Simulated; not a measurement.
# CdS (P1): convergence with basis error

Aim: find how far basis error must go before the results for CdS settle, at LDA. This setting moves, with any that are tied to it; all else stays.

Program: an electronic-structure code. These are calculated values, not measurements. Logs are shortened: lines on timing, memory, paths and dates and some standing lists are left out, and cuts for length are marked.

### Step 1. The cell of the first run

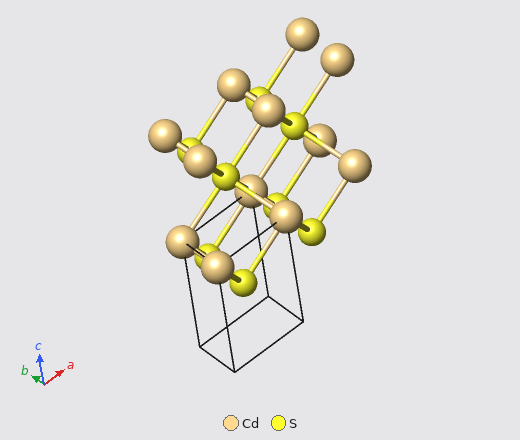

The structure, seen slightly off an axis (cadmium orange, sulfur yellow).

The cell comes from a database or a generator and needn't be the stable form of this composition.

The cell isn't the ideal one: atoms moved at random, drawn with an rms of 0.15 Å.

### Step 2. With basis error 0.03 eV/atom

Contents of input.yaml:

```yaml
crystal:
  lattice:
    - [0.0, 2.753244, 2.753244]
    - [2.753244, 0.0, 2.753244]
    - [2.753244, 2.753244, 0.0]
  atoms:
    - { symbol: Cd, position: [0.010834, 0.022667, -0.021787] }
    - { symbol: S, position: [0.506142, 0.507387, 0.480313] }
kpoints:
  mp_grid: { grid: [5, 5, 5] }
scf:
  occupations: { method: fermi_dirac, width: 0.05 }
hamiltonian:
  xc: lda
  pseudopotentials: { kind: all_electron, lapw: { basis_error: 0.03 } }
output:
  forces: true
  stress: true
  eigenvalues: true
```

Potentials or basis: all-electron LAPW, scalar-relativistic.

On the command line:

```sh
$ dft run input.yaml --threads 1 --pin off --max-ram 3072MiB --backend cpu --events-out ev --progress --plain --runs-dir out
```

Output:

```text
Warning: RAYON_NUM_THREADS=1 ignored (pool sized by the plan → 1); use --threads N
LAPW: plane waves up to 6.013 Å⁻¹, error target 3.0e-2 eV per atom; small_component_spin mean_spin; S in spheres of 1.173 Å, 14 of its electrons in bands, Dirac shells []; Cd in spheres of 1.525 Å, 20 of its electrons in bands, Dirac shells [] (how accurate: hamiltonian.pseudopotentials.lapw.basis_error, Limitations)
Engine: dft, x86_64-unknown-linux-gnu
Pseudopotentials: kind: all_electron
Pseudopotential: Cd, LAPW, valence charge 20, lapw/all_electron/scalar/gaussian/Cd, Koelling and Harmon's equation, gaussian nucleus
Pseudopotential: S, LAPW, valence charge 14, lapw/all_electron/scalar/gaussian/S, Koelling and Harmon's equation, gaussian nucleus
Functional definition: SPW92
  exchange = slater_x
  correlation = pw_c
Crystal: 2 atoms, lattice volume = 41.741 Å³
Basis set: ecut = 137.73716635051167 eV, 169 PW (Γ), exchange–correlation at level 2
Bands: 21, of which v1, the nominal top of the filled ones, is band 17 counted from 1 (16 counted from 0)
Symmetry: 1 space group operations
Space group: P1 (ITA 1), of the structure as read, at distance tolerance 3.5e-5 Å
k-points: 63 of 125 (time reversal used)
Non-local potential: Cd, projectors of the file, none
Non-local potential: S, projectors of the file, none
Initial density: superposition of atomic densities (chi_scale 0.1, normalization cell, long waves kept (reshape's long-wave potential 0.00 eV rms))
Initial wavefunctions: plane waves of lowest kinetic energy (no species holds an atomic orbital)
Functional: x = slater, c = lda
iter 1 solved again at ethr=3.70e-3 eV; its pass at ethr=1.00e-1 eV (dr2=1.26e0 eV) is discarded
SCF iter   1: F=—  HF=-162930.765083 eV  |F-HF|=—  |Δ(HF+E_count)|=         —  Δρ=3.86e-2  dr2=1.26e0  ethr=3.70e-3  ⟨swp⟩=2.0  Hψ=8778  notcnv=0
preconditioner: auto → none  [insulator: Δε(μ)=1.217 eV  Ē_g=11.760 eV  σ=0.050 eV  W_gap=1.00  n_scr=14 (ndim 8)  ℏωp=24.4 eV  f_vac=0.010  D(μ)=0.00/eV (n_scr^D=0)  ε∞_Penn≈5.3]
iter 2 solved again at ethr=1.09e-4 eV; its pass at ethr=3.70e-3 eV (dr2=3.70e-2 eV) is discarded
SCF iter   2: F=—  HF=-162930.271795 eV  |F-HF|=—  |Δ(HF+E_count)|=   4.93e-1  Δρ=9.72e-3  dr2=3.71e-2  ethr=1.09e-4  ⟨swp⟩=2.0  Hψ=7030  notcnv=0
SCF iter   3: F=—  HF=-162930.202730 eV  |F-HF|=—  |Δ(HF+E_count)|=   6.91e-2  Δρ=4.78e-3  dr2=1.19e-2  ethr=1.09e-4  ⟨swp⟩=2.9  Hψ=4174  notcnv=0
SCF iter   4: F=—  HF=-162930.197933 eV  |F-HF|=—  |Δ(HF+E_count)|=   4.80e-3  Δρ=1.02e-3  dr2=4.46e-4  ethr=3.51e-5  ⟨swp⟩=2.0  Hψ=3847  notcnv=0
SCF iter   5: F=—  HF=-162930.197497 eV  |F-HF|=—  |Δ(HF+E_count)|=   4.36e-4  Δρ=2.11e-4  dr2=1.01e-5  ethr=1.31e-6  ⟨swp⟩=2.0  Hψ=3847  notcnv=0
SCF iter   6: F=—  HF=-162930.197494 eV  |F-HF|=—  |Δ(HF+E_count)|=   2.63e-6  Δρ=4.00e-5  dr2=6.72e-7  ethr=2.96e-8  ⟨swp⟩=2.0  Hψ=3847  notcnv=0
SCF iter   7: F=-162930.197494 eV  HF=-162930.197494 eV  |F-HF|=1.35e-8  |Δ(HF+E_count)|=   4.46e-8  Δρ=4.64e-6  dr2=1.60e-8  ethr=1.98e-9  ⟨swp⟩=2.0  Hψ=3847  notcnv=0
SCF 1 converged in 7 iterations: F = -162930.197494 eV  dr2 = 1.60e-8
SCF converged after 7 iterations
Free energy (F): -162930.197494 eV
Harris-Foulkes:  -162930.197494 eV  (|F-HF|=1.35e-8)
Internal energy: -162930.196800 eV  (E = F + TS)
E sigma→0 (E₀):  -162930.197147 eV
Entropy (-TS):   -0.000694 eV (-0.347 meV/atom)
Fermi energy:    10.398655 eV
--- Per-component energies (eV) ---
  E_band       = -1648.609630
  E_kinetic    = 170153.976719
  E_xc         = -4735.518741
  E_electrostatic = -328348.654777  (all electrons and nuclei)
  E_smearing   = -0.000694  (= −TS)
  E_closure    = 0.000000  (closes the sum)
  E_atoms      = -162923.050266  (free atoms, spherical and without spin; not in F)
  Σ components = -162930.197494   (vs F -162930.197494, Δ=0.00e0)
  Basis errors (estimates in eV, not in F): energy 1.1e-2 per atom: plane waves 1.0e-2 (5.7e-3 summed), levels above the bands 5.2e-75, relativity 5.1e-9, radial functions 2.6e-4, core shells 3.3e-8; eigenvalues (radial functions only) 3.0e-4; not estimated: angular momenta, meshes, grids; target (lapw.basis_error) 3.0e-2; muffin-tin radii S 1.173 Å, Cd 1.525 Å
--- Forces (eV/Å), atoms counted from 1 ---
  atom   1  Cd    -0.02266328    -0.00427556    -0.03617844
  atom   2  S      0.02267813     0.00427816     0.03620102
  max |Σ_I F_I| component: 2.26e-5 eV/Å
--- Stress (GPa, compression-positive) ---
       -6.618347      -0.001257      -0.010222
       -0.001257      -6.725532      -0.001960
       -0.010222      -0.001960      -6.473582
  P = ⅓ Tr σ = -6.6058 GPa (-66.058 kbar)
--- Band table (eV; the first three rows and the last of 63) ---
  k-point 0: bands = ["-193.4091", "-139.1090", "-139.1087", "-139.1086", "-91.2274", "-52.3889", "-52.3882", "-52.3880", "-2.5437", "2.4975", "2.5020", "2.5044", "2.5049", "2.5064", "9.3962", "9.3996", "9.4019", "10.6918", "19.1790", "19.1904", "19.2163"]
  k-point 1: bands = ["-193.4091", "-139.1090", "-139.1087", "-139.1086", "-91.2274", "-52.3890", "-52.3886", "-52.3882", "-2.2195", "2.3930", "2.4000", "2.4699", "2.5729", "2.5731", "7.2580", "9.6272", "9.6297", "12.7470", "17.0922", "17.9449", "17.9562"]
  k-point 2: bands = ["-193.4091", "-139.1090", "-139.1087", "-139.1086", "-91.2273", "-52.3894", "-52.3891", "-52.3883", "-1.5641", "2.2398", "2.2416", "2.3163", "2.6858", "2.6859", "5.4999", "10.0414", "10.0448", "13.4919", "16.0882", "16.0910", "16.4862"]
  k-point 62: bands = ["-193.4091", "-139.1089", "-139.1086", "-139.1086", "-91.2273", "-52.3895", "-52.3892", "-52.3885", "-1.4665", "2.2827", "2.3434", "2.4766", "2.7011", "2.7846", "5.6272", "8.2649", "9.6496", "13.6075", "15.3431", "16.8157", "17.9102"]
```

Run time: 2.8 s. Hardware: 1 thread of AMD EPYC 9R45 (Zen 5), shared host; peak memory 0.28 GiB.

What came out:

| Item | Value |
| --- | --- |
| Free energy | -162930.1975 eV |
| Pressure | -6.6 GPa |
| Largest force | 0.043 eV/Å |
| Band gap on the k mesh | 0.49 eV, indirect (least direct gap 1.29 eV) |

### Step 3. With basis error 0.01 eV/atom

Changes to input.yaml since step 2:

```diff
@@ -14,3 +14,3 @@
   xc: lda
-  pseudopotentials: { kind: all_electron, lapw: { basis_error: 0.03 } }
+  pseudopotentials: { kind: all_electron, lapw: { basis_error: 0.01 } }
 output:
```

Potentials or basis: all-electron LAPW, scalar-relativistic.

On the command line:

```sh
$ dft run input.yaml --threads 1 --pin off --max-ram 3072MiB --backend cpu --events-out ev --progress --plain --runs-dir out
```

It took 3.4 s on 1 thread of AMD EPYC 9R45 (Zen 5), shared host; peak memory 0.3 GiB.

Results:

* Free energy: -162930.2086 eV
* Pressure: -6.6 GPa
* Largest force: 0.043 eV/Å
* Band gap on the k mesh: 0.49 eV, indirect (least direct gap 1.29 eV)

### Step 4. With basis error 0.003 eV/atom

Changes to input.yaml since step 3:

```diff
@@ -14,3 +14,3 @@
   xc: lda
-  pseudopotentials: { kind: all_electron, lapw: { basis_error: 0.01 } }
+  pseudopotentials: { kind: all_electron, lapw: { basis_error: 0.003 } }
 output:
```

On the command line:

```sh
$ dft run input.yaml --threads 1 --pin off --max-ram 3072MiB --backend cpu --events-out ev --progress --plain --runs-dir out
```

Wall time 4.2 s (1 thread of AMD EPYC 9R45 (Zen 5), shared host); peak memory 0.31 GiB.

What came out:

```
Free energy            : -162930.2131 eV
Pressure               : -6.6 GPa
Largest force          : 0.042 eV/Å
Band gap on the k mesh : 0.49 eV, indirect (least direct gap 1.29 eV)
```

### Step 5. With basis error 0.001 eV/atom

Changes to input.yaml since step 4:

```diff
@@ -14,3 +14,3 @@
   xc: lda
-  pseudopotentials: { kind: all_electron, lapw: { basis_error: 0.003 } }
+  pseudopotentials: { kind: all_electron, lapw: { basis_error: 0.001 } }
 output:
```

On the command line:

```sh
$ dft run input.yaml --threads 1 --pin off --max-ram 3072MiB --backend cpu --events-out ev --progress --plain --runs-dir out
```

Wall time 5.4 s (1 thread of AMD EPYC 9R45 (Zen 5), shared host); peak memory 0.34 GiB.

Results:

- Free energy: -162930.2142 eV
- Pressure: -6.6 GPa
- Largest force: 0.042 eV/Å
- Band gap on the k mesh: 0.49 eV, indirect (least direct gap 1.29 eV)

### Step 6. With basis error 0.0003 eV/atom

Changes to input.yaml since step 5:

```diff
@@ -14,3 +14,3 @@
   xc: lda
-  pseudopotentials: { kind: all_electron, lapw: { basis_error: 0.001 } }
+  pseudopotentials: { kind: all_electron, lapw: { basis_error: 0.0003 } }
 output:
```

Potentials or basis: all-electron LAPW, scalar-relativistic.

On the command line:

```sh
$ dft run input.yaml --threads 1 --pin off --max-ram 3072MiB --backend cpu --events-out ev --progress --plain --runs-dir out
```

Run time: 7.4 s. Hardware: 1 thread of AMD EPYC 9R45 (Zen 5), shared host; peak memory 0.38 GiB.

Results (log left out):

| Property | Result |
| --- | --- |
| Free energy | -162930.2145 eV |
| Pressure | -6.6 GPa |
| Largest force | 0.042 eV/Å |
| Band gap on the k mesh | 0.49 eV, indirect (least direct gap 1.29 eV) |

### Step 7. With basis error 0.0001 eV/atom

Changes to input.yaml since step 6:

```diff
@@ -14,3 +14,3 @@
   xc: lda
-  pseudopotentials: { kind: all_electron, lapw: { basis_error: 0.0003 } }
+  pseudopotentials: { kind: all_electron, lapw: { basis_error: 0.0001 } }
 output:
```

On the command line:

```sh
$ dft run input.yaml --threads 1 --pin off --max-ram 3072MiB --backend cpu --events-out ev --progress --plain --runs-dir out
```

Wall time 8.3 s (1 thread of AMD EPYC 9R45 (Zen 5), shared host); peak memory 0.4 GiB.

Results (log left out):

```yaml
Free_energy: -162930.2147 eV
Pressure: -6.6 GPa
Largest_force: 0.042 eV/Å
Band_gap_on_the_k_mesh: 0.49 eV, indirect (least direct gap 1.29 eV)
```

### Step 8. Summary

| basis error | energy less the tightest run, at zero smearing (meV/atom) | SCF cycles | CPU time (s) | peak memory (GiB) |
| --- | --- | --- | --- | --- |
| 0.03 eV/atom | 8.58 | 7 | 2.8 | 0.28 |
| 0.01 eV/atom | 3.02 | 7 | 3.4 | 0.3 |
| 0.003 eV/atom | 0.79 | 7 | 4.2 | 0.31 |
| 0.001 eV/atom | 0.24 | 7 | 5.4 | 0.34 |
| 0.0003 eV/atom | 0.06 | 7 | 7.4 | 0.38 |
| 0.0001 eV/atom | 0.00 | 7 | 8.3 | 0.4 |

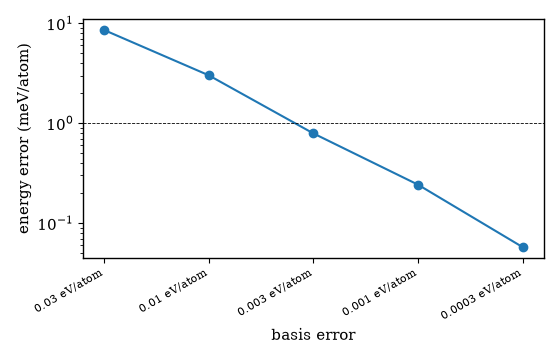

Size of the energy error against the tightest run, which is left out; errors under 0.01 meV/atom are drawn at 0.01, and the dashed line marks 1 meV/atom.

Against the tightest run, the energy stays within 1 meV/atom from 0.003 eV/atom on. The tightest run that finished is the yardstick and may itself not be fully converged.

Caveats: an odd mesh through Γ misses points on the zone boundary, where band edges often lie.
